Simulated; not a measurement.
Zn16Se15 (cell with a defect)

```yaml
crystal:
  lattice:
    - [5.63325, -5.63325, 5.63325]
    - [-5.63325, 5.63325, 5.63325]
    - [-5.63325, -5.63325, -5.63325]
  atoms:
    - { symbol: Zn, position: [0.24988, 0.70387, 0.00020] }
    - { symbol: Zn, position: [0.50610, 0.75862, 0.74855] }
    - { symbol: Zn, position: [0.75081, 0.74568, 0.50006] }
    - { symbol: Zn, position: [0.05945, 0.01712, 0.99943] }
    - { symbol: Zn, position: [0.25092, 0.01999, 0.81944] }
    - { symbol: Zn, position: [0.99866, 0.75803, 0.25735] }
    - { symbol: Zn, position: [0.74937, 0.24517, 0.99971] }
    - { symbol: Zn, position: [0.50123, 0.00983, 0.50844] }
    - { symbol: Zn, position: [0.75780, 0.00977, 0.25170] }
    - { symbol: Zn, position: [0.99844, 0.24752, 0.74770] }
    - { symbol: Zn, position: [0.50156, 0.49944, 0.99972] }
    - { symbol: Zn, position: [0.25046, 0.24545, 0.49993] }
    - { symbol: Zn, position: [0.74166, 0.50099, 0.74324] }
    - { symbol: Zn, position: [0.43598, 0.20372, 0.18449] }
    - { symbol: Zn, position: [0.99338, 0.50227, 0.49216] }
    - { symbol: Zn, position: [0.25046, 0.49956, 0.25246] }
    - { symbol: Se, position: [0.48705, 0.00378, 0.75622] }
    - { symbol: Se, position: [0.74664, 0.99716, 0.49697] }
    - { symbol: Se, position: [0.00320, 0.24865, 0.99997] }
    - { symbol: Se, position: [0.25014, 0.24762, 0.75315] }
    - { symbol: Se, position: [0.00582, 0.00338, 0.23805] }
    - { symbol: Se, position: [0.75317, 0.50052, 0.00019] }
    - { symbol: Se, position: [0.49391, 0.24731, 0.48082] }
    - { symbol: Se, position: [0.73199, 0.24782, 0.24415] }
    - { symbol: Se, position: [0.99343, 0.49704, 0.74352] }
    - { symbol: Se, position: [0.50641, 0.75375, 0.00008] }
    - { symbol: Se, position: [0.24985, 0.50026, 0.50336] }
    - { symbol: Se, position: [0.76733, 0.76509, 0.76163] }
    - { symbol: Se, position: [0.49703, 0.49495, 0.24685] }
    - { symbol: Se, position: [0.01355, 0.76715, 0.51987] }
    - { symbol: Se, position: [0.24999, 0.75347, 0.25680] }
```

The program warned that a starting moment wasn't kept; spin-polarised, but the moments vanished.

All numbers below come from an electronic-structure code, DFT PBEsol, scalar-relativistic, plane waves, PAW.

Core electrons are frozen (PAW), and the valence fields are smoothed inside the atomic spheres.

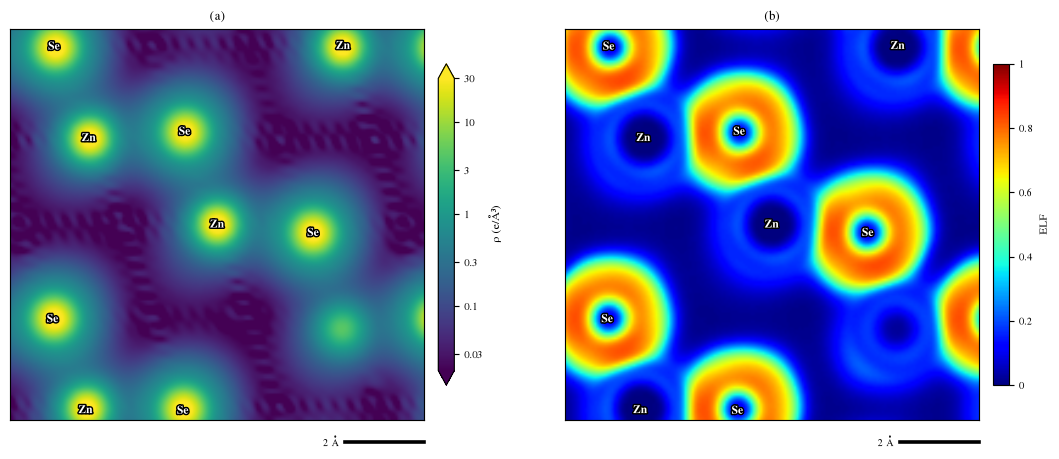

Figure 1. (a) valence pseudo-density; (b) electron localisation function on the (100) plane of the calculation cell.

Question: Describe what can be read from this map.

Answer: Atoms in the plane: Zn and Se. Atoms just off the plane (Zn, 0.5 Å away) can leave unmarked features too. Zn–Se (2.44 Å): ρ is about 0.46 e/Å³ halfway; the ELF is about 0.60 at the midpoint. Zn–Se (2.49 Å): ρ at the midpoint is about 0.45 e/Å³, with its minimum of 0.39 e/Å³ about 1.1 Å from Zn; the ELF is about 0.60 at the midpoint. The density dies away to nearly zero in the voids.

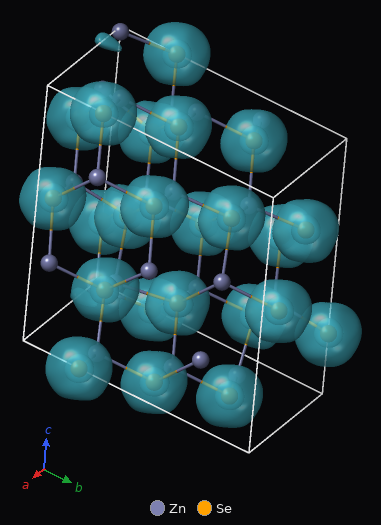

Figure 2. Isosurface of the ELF at 0.65 (cyan), seen slightly off an axis. Only the valence region is drawn (cores and ρ < 0.01 e/Å³ removed). Sticks mark near contacts.

Question: What do the ELF domains correspond to?

Answer: At this value the surface marks out 15 regions wrapped around Se (the valence shell of each) and one pocket between the atoms, centred on no nucleus (multi-centre or interstitial), counted in one cell of 31 atoms. Regions shared between cells count once. Profiles from the grid: Zn–Se (2.39 Å): the ELF is about 0.60 at the midpoint.

Question: Does the calculation give a band gap?

Answer: It is gapped, with a Kohn–Sham gap of 2.0 eV on the k-point mesh, an upper bound to the gap of this method.

A run of the PBEsol relaxation behind this (31 atoms in its input) took 12 min of wall time on 8 threads of Arm Neoverse V1, with a peak memory of 6.3 GiB. Command: `dft run input.yaml --threads 8 --pin off --max-ram 16384MiB --backend cpu --events-out ev --progress --plain --runs-dir out`. The host was shared with other jobs. The program was a development build.
